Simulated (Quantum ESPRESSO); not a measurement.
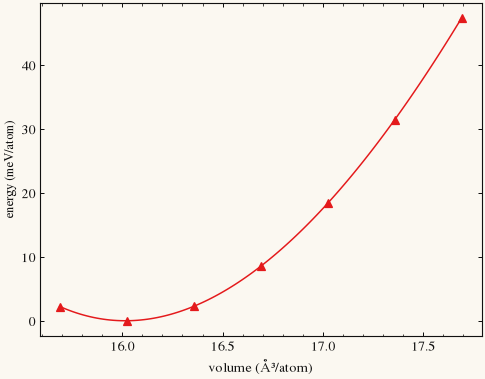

Calculation (Quantum ESPRESSO 7.5): plane-wave DFT, no spin polarisation; energies at scaled volumes of the given cell, shape and fractions fixed, counted from the fit's minimum, third-order Birch-Murnaghan fit. Level: r2SCAN.

| setting | value |
| --- | --- |
| k mesh | 5×5×2 |
| occupations | Fermi–Dirac |
| smearing width | 0.05 eV |
| potentials | SG15 PBE 1.2 |
| wave cutoff | 1197 eV |
| density cutoff | 4789 eV |

Cell as given: a = 3.288 Å, b = 3.288 Å, c = 7.130 Å, α = 90.00°, β = 90.00°, γ = 120.00°; 4 atoms.

Figure. Energy against volume for ZnO, space group P6_3/mmc (No. 194).

A third-order Birch–Murnaghan fit gives V0 = 16.02 Å³/atom, B0 = 103 GPa and B′ = 4.4. The energy is 2.23 meV/atom at volume 15.69 Å³/atom and 47.37 meV/atom at 17.69 Å³/atom; the lowest computed point is at volume 16.02 Å³/atom (0.00 meV/atom), in a single well.

Limits of the calculation: coarse k mesh; potentials made for another functional; shape and atomic fractions are frozen while scaling, which makes layered, chain and framework solids too stiff.

Run time: the r2SCAN equation of state behind this (4 atoms in its input) took 38 min on 2 MPI ranks of Intel Xeon Platinum 8488C (Sapphire Rapids). Command: `OMP_NUM_THREADS=1 mpirun -n 2 pw.x -nk 2 -in pw.in > pw.out`. The host was shared, so the time is rough.
